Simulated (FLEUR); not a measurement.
# InAs: 5 runs along one coordinate

System: InAs (F-43m, 2 atoms in the cell).
Method: Kohn-Sham DFT of a periodic cell, WC, all-electron, no spin polarisation (FLEUR MaX-R8.1 (later development tree)).

The 5 runs differ only in the geometry, by an even scaling of the cell at fixed fractional positions. The structure derives from an entry of the Crystallography Open Database.

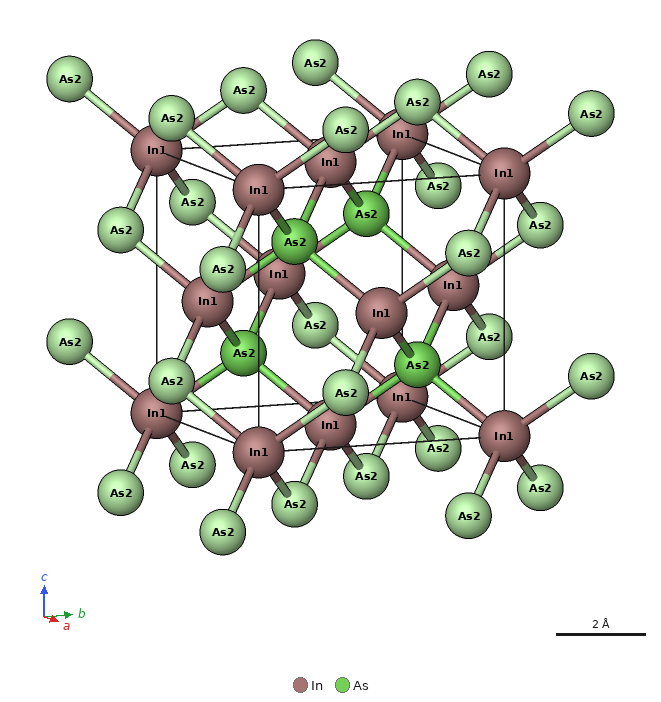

Figure 1. The structure of run 3 (ball-and-stick view of the cell 4 times as large as that of the calculation, set on its symmetry axes, seen slightly off an axis; neighbours outside the cell are drawn fainter; atoms are numbered from 1 in the order of the input).

## Input of run 3
```
<?xml version="1.0" encoding="UTF-8" standalone="no"?>
<fleurInput fleurInputVersion="0.39">
   <comment>
      InAs                                                                                                
   </comment>
   <calculationSetup>
      <cutoffs Kmax="4.56" Gmax="14.1" GmaxXC="14.1" numbands="0"/>
      <scfLoop itmax="60" minDistance="0.00001" maxIterBroyd="15" imix="Anderson" alpha="0.05" precondParam="0.0" spinf="2.0" sdNocoIR="T"/>
      <coreElectrons ctail="T" frcor="F" kcrel="0" coretail_lmax="0"/>
      <xcFunctional name="wc" relativisticCorrections="F"/>
      <magnetism jspins="1"/>
      <soc l_soc="F" theta="0.0" phi="0.0" spav="F"/>
      <expertModes spex="0" secvar="F"/>
      <geometryOptimization l_f="F" forcealpha="1.0" forcemix="BFGS" epsdisp="0.00001" epsforce="0.00001"/>
      <ldaU l_linMix="F" mixParam="0.05" spinf="1.0"/>
   </calculationSetup>
   <cell>
      <bzIntegration valenceElectrons="42.0" mode="hist" fermiSmearingEnergy="0.00183747">
         <kPointListSelection listName="default-1"/>
         <!-- k-points included here -->
         <xi:include xmlns:xi="http://www.w3.org/2001/XInclude" href="kpts.xml"> </xi:include>
      </bzIntegration>
      <!-- symmetry operations included here -->
      <xi:include xmlns:xi="http://www.w3.org/2001/XInclude" href="sym.xml"> </xi:include>
      <bulkLattice scale="1.0000000000">
         <bravaisMatrix>
            <row-1>    0.0000000000000000     5.7031934440427996     5.7031934440427996</row-1>
            <row-2>    5.7031934440427996     0.0000000000000000     5.7031934440427996</row-2>
            <row-3>    5.7031934440427996     5.7031934440427996     0.0000000000000000</row-3>
         </bravaisMatrix>
      </bulkLattice>
   </cell>
   <atomSpecies>
      <species name="Indium (In)" element="In" atomicNumber="49">
         <mtSphere radius="2.28" gridPoints="777" logIncrement="0.017"/>
         <atomicCutoffs lmax="9" lnonsphr="7"/>
         <electronConfig flipSpins="F">
            <coreConfig>(1s1/2) (2s1/2) (2p1/2) (2p3/2) (3s1/2) (3p1/2) (3p3/2) (3d3/2) (3d5/2)</coreConfig>
            <valenceConfig>(4s1/2) (4p1/2) (4p3/2) (5s1/2) (4d3/2) (4d5/2) (5p1/2) (5p3/2)</valenceConfig>
            <stateOccupation state="(5p1/2)" spinUp="0.166667" spinDown="0.166667"/>
            <stateOccupation state="(5p3/2)" spinUp="0.333333" spinDown="0.333333"/>
         </electronConfig>
         <energyParameters s="5" p="5" d="4" f="4"/>
         <lo type="SCLO" l="0" n="4" eDeriv="0"/>
         <lo type="SCLO" l="1" n="4" eDeriv="0"/>
         <lo type="SCLO" l="1" n="4" eDeriv="1"/>
         <lo type="SCLO" l="2" n="4" eDeriv="2"/>
         <lo type="SCLO" l="3" n="4" eDeriv="2"/>
      </species>
      <species name="Arsenic (As)" element="As" atomicNumber="33">
         <mtSphere radius="2.15" gridPoints="735" logIncrement="0.017"/>
         <atomicCutoffs lmax="9" lnonsphr="7"/>
         <electronConfig flipSpins="F">
            <coreConfig>(1s1/2) (2s1/2) (2p1/2) (2p3/2) (3s1/2)</coreConfig>
            <valenceConfig>(3p1/2) (3p3/2) (4s1/2) (3d3/2) (3d5/2) (4p1/2) (4p3/2)</valenceConfig>
            <stateOccupation state="(4p1/2)" spinUp="0.500000" spinDown="0.500000"/>
            <stateOccupation state="(4p3/2)" spinUp="1.000000" spinDown="1.000000"/>
         </electronConfig>
         <energyParameters s="4" p="4" d="3" f="4"/>
         <lo type="SCLO" l="1" n="3" eDeriv="0"/>
         <lo type="SCLO" l="1" n="3" eDeriv="1"/>
         <lo type="HELO" l="2" n="4" eDeriv="0"/>
         <lo type="HELO" l="2" n="4" eDeriv="1"/>
         <lo type="SCLO" l="0" n="4" eDeriv="2"/>
         <lo type="SCLO" l="3" n="4" eDeriv="2"/>
      </species>
   </atomSpecies>
   <atomGroups>
      <atomGroup species="Indium (In)">
         <relPos label="                   1">.0000000000 .0000000000 .0000000000</relPos>
         <force calculate="T" relaxXYZ="TTT"/>
      </atomGroup>
      <atomGroup species="Arsenic (As)">
         <relPos label="                   2">-1.000/4.000 -1.000/4.000 -1.000/4.000</relPos>
         <force calculate="T" relaxXYZ="TTT"/>
      </atomGroup>
   </atomGroups>
   <output dos="F" band="F" slice="F">
      <checks vchk="F" cdinf="F"/>
      <bandDOS minEnergy="-.5*Htr" maxEnergy="0.5*Htr" sigma="0.015" storeEVData="T"/>
      <vacuumDOS vacdos="F" integ="F" star="F" nstars="0" locx1="0.0" locy1="0.0" locx2="0.0" locy2="0.0" nstm="0" tworkf="0.0"/>
      <unfoldingBand unfoldBand="F" supercellX="1" supercellY="1" supercellZ="1"/>
      <plotting iplot="0" polar="F">
         <plot TwoD="T" vec1="  1.0  0.0  0.0" vec2="  0.0  1.0  0.0" vec3="  0.0  0.0  1.0" zero="  0.0  0.0  0.0" file="plot"/>
      </plotting>
      <chargeDensitySlicing numkpt="0" minEigenval="0.0" maxEigenval="0.0" nnne="0" pallst="F"/>
      <specialOutput eonly="F"/>
      <moessbauerParams electricFieldGradient="T" isomerShift="T" coreHyperfine="T" valenceHyperfine="T"/>
      <magneticCircularDichroism mcd="F" energyLo="-10.0" energyUp="0.0"/>
   </output>
  <!-- We include the file relax.xml here to enable relaxations (see documentation) -->
  <xi:include xmlns:xi="http://www.w3.org/2001/XInclude" href="relax.xml"> <xi:fallback/> </xi:include>
</fleurInput>
```

Command:
```bash
inpgen -f crystal.txt -profile fastHighL; fleur_MPI
```

Run 2 has the same physical settings and fractional positions; its lattice vectors (Å) are:
```
   0.000000    2.977211    2.977211
   2.977211    0.000000    2.977211
   2.977211    2.977211    0.000000
```

## Results, with one run withheld

| run | volume per atom (Å³) | free energy per atom, from the lowest run given (meV) |
| --- | --- | --- |
| 1 | 25.840 | 41.06 |
| 2 | 26.389 | ? |
| 3 | 27.489 | 2.88 |
| 4 | 28.588 | 0.00 |
| 5 | 29.138 | 4.07 |

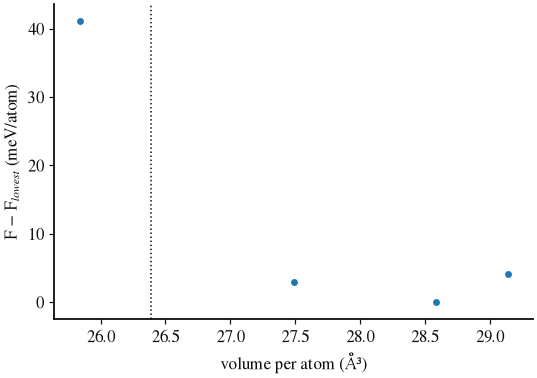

Figure 2. Free energy per atom of the runs given; the dotted line marks run 2.

Fit the runs given and predict run 2.

A quadratic polynomial in V^(−2/3) (the Birch–Murnaghan form), fitted to the 4 runs given, misses them by at most 0.02 meV per atom. With x = V^(−2/3) − 0.10919 Å⁻², it reads F = 0.97498 + 2609.6 x + 9.7017e+05 x² (meV per atom). At run 2 it gives 23.23 meV per atom, and the run itself gives 23.06. The fit has its minimum at 28.236 Å³ per atom, where V d²F/dV² gives 56.9 GPa: the bulk modulus at this level, since symmetry fixes the shape and the positions.

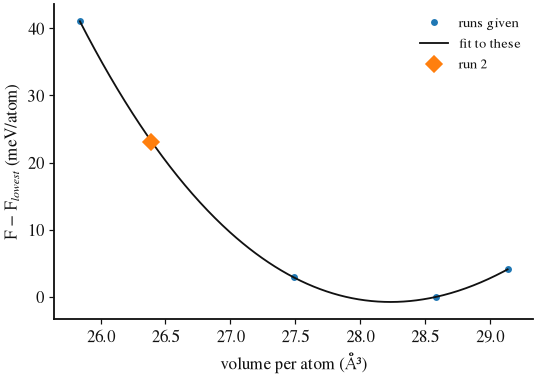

Figure 3. The fit and the withheld run.

## Output (run 2)
```
Welcome to FLEUR        (www.flapw.de)
      MaX-Release 8.1          (www.max-centre.eu)

 ========== k-point set info ==========
 Selected k-point list: default-1
 k-point list type: mesh
 8 x 8 x 8
 Number of k points: 29

 ------------Calculation Setup---------------------------
 Number of MPI-tasks      :            1
 Number of PE/node        :            1
 Number of OMP-threads    :            1
 Most efficient MPI parallelization for:
           1          29
 Additional eigenvalue parallelization possible
 Number of basis functions:          672
 Approximate size of matrices (H+S) per k-point:         0.013 GB
 --------------------------------------------------------

 Iteration:     1   Distance:       6.36700191 me/bohr^3

 Iteration:     2   Distance:       5.87847635 me/bohr^3

 Iteration:     3   Distance:       2.99612787 me/bohr^3

 Iteration:     4   Distance:       1.00777671 me/bohr^3

 Iteration:     5   Distance:       0.89067976 me/bohr^3

 Iteration:     6   Distance:       0.11261698 me/bohr^3

 Iteration:     7   Distance:       0.04952069 me/bohr^3

 Iteration:     8   Distance:       0.03566037 me/bohr^3

 Iteration:     9   Distance:       0.00465778 me/bohr^3

 Iteration:    10   Distance:       0.00238375 me/bohr^3

 Iteration:    11   Distance:       0.00081231 me/bohr^3

 Iteration:    12   Distance:       0.00009380 me/bohr^3

 Iteration:    13   Distance:       0.00008655 me/bohr^3

 Iteration:    14   Distance:       0.00000697 me/bohr^3

 ********************************************************************
 Run finished successfully
 Stop message:
   all done
 ********************************************************************
```

Cost: 5 timed runs behind this (WC equation of state; inputs of 2 atoms) needed 1.7 to 2.3 min of wall time each (median 2 min), on one thread of Arm Neoverse V2. The hosts were shared with other jobs, which can slow a run.
